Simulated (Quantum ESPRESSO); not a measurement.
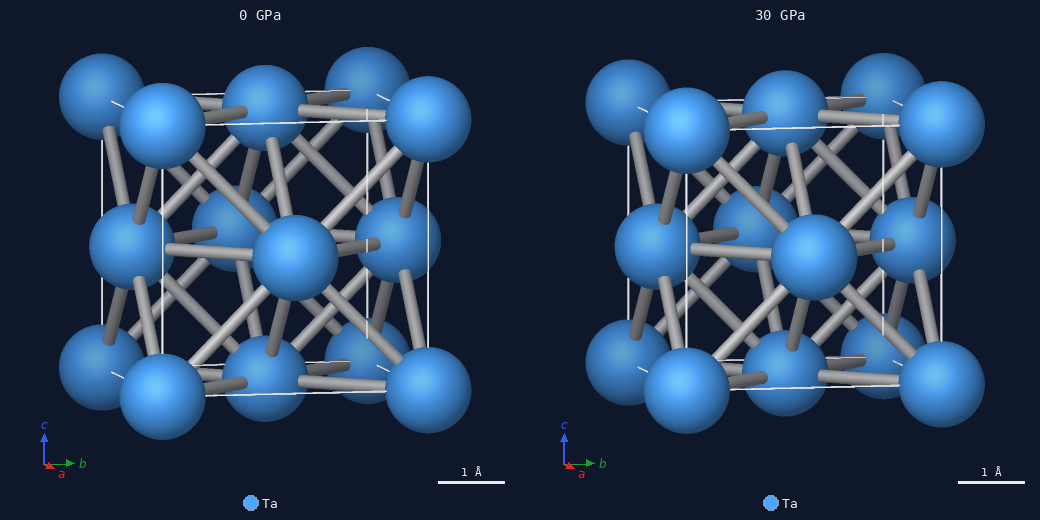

Ta, face-centred cubic (Cu type), space group Fm-3m (No. 225), relaxed (cell and atoms) under a series of hydrostatic pressures; the conventional cell is drawn at the lowest and the highest, to one scale (sticks follow a distance rule). The start was a structure as deposited in the Crystallography Open Database. This isn't the form of Ta at room conditions, which is bcc.

Alike in all runs: Quantum ESPRESSO 7.5; functional PBEsol; potentials GBRV 1.5 PBEsol; cutoff 871 eV; k mesh 11 × 11 × 11 on the run's cell of 1 atom; occupations fermi-dirac, width 0.05 eV; no spin polarisation; no spin-orbit coupling.

```tsv
pressure (GPa)	volume (Å³/atom)	a (Å)
0.0	18.219	4.177
2.0	18.039	4.163
5.0	?	?
10.0	17.392	4.113
20.0	16.705	4.058
30.0	16.117	4.010
```

Question: Fit a third-order Birch-Murnaghan equation to the rows given and use it to fill in the volume that is left out.

Answer: The fit gives V0 = 18.22 Å³/atom, B0 = 199 GPa and B0′ = 3.4, which puts the volume at 5.0 GPa at 17.79 Å³/atom. The run gave volume 17.786 Å³/atom; a 4.144 Å.

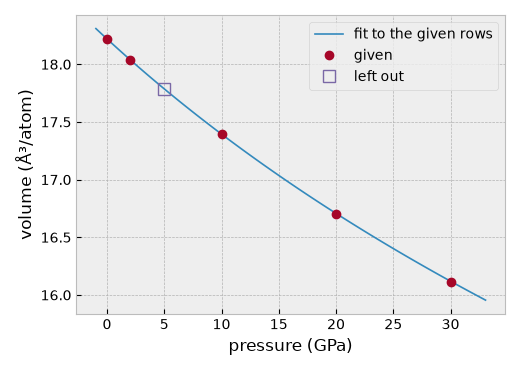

Volume against pressure, with the fit. The structure was kept in its own symmetry, so a change to another phase within this range wouldn't be seen.

Caveat: spin-orbit coupling is left out, which matters for Ta, if less for volumes and forces than for levels.

Cost: 6 timed runs behind this (PBEsol cell relaxation) took 24 to 35 s of wall time each (median 27 s), on 2 MPI ranks of Arm Neoverse V2. Launch command: `OMP_NUM_THREADS=1 mpirun -n 2 pw.x -nk 2 -in pw.in > pw.out`. The hosts were shared with other jobs.
